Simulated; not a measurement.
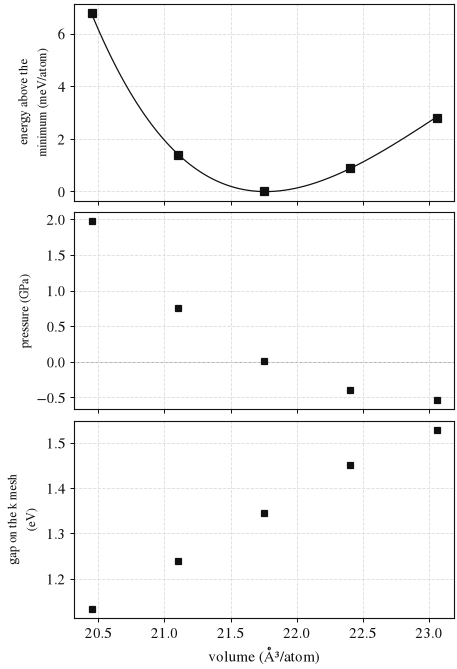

Plotted: energy above the minimum, pressure and gap on the k mesh against volume for WSe₂, space group P6_3/mmc (No. 194).

Cell as given: a = 3.315 Å, b = 3.315 Å, c = 13.713 Å, α = 90.00°, β = 90.00°, γ = 120.00°; 6 atoms.

Calculation: third-order Birch-Murnaghan fit to density functional energies at scaled volumes of the given relaxed cell, shape and atoms relaxed at each volume (as far as symmetry leaves them free); energies count from the fitted minimum; plane waves with PAW datasets, Γ-centred k mesh. Level: r2SCAN, no spin polarisation.

```csv
setting,value
wave cutoff,500 eV
k mesh,12×12×2
occupations,Gaussian
smearing width,0.02 eV
```

Give the fitted equation-of-state parameters.

A third-order Birch–Murnaghan fit gives V0 = 21.76 Å³/atom, B0 = 18.5 GPa.

Read off the course of the pressure.

It falls from 1.97 GPa at volume 20.448 Å³/atom to −0.54 GPa at 23.058 Å³/atom, and changes sign near 21.77 Å³/atom.

Caveats: pressure derivative unusual.

The computed values:

```tsv
volume (Å³/atom)	energy above the minimum (meV/atom)	pressure (GPa)	gap on the k mesh (eV)
20.448	6.8	1.97	1.133
21.101	1.4	0.75	1.240
21.753	0.0	0.01	1.345
22.406	0.9	-0.39	1.450
23.058	2.8	-0.54	1.528
```

Wall time of the runs with 6 atoms in the input, where recorded: r2SCAN fixed-volume relaxation (4 runs), 85 s to 2 min each; r2SCAN cell relaxation, 2.2 min. They ran on 2 threads of Intel Xeon Platinum 8375C (Ice Lake). Each time covers all that its run computed. The hosts were shared, and the program was a development build.
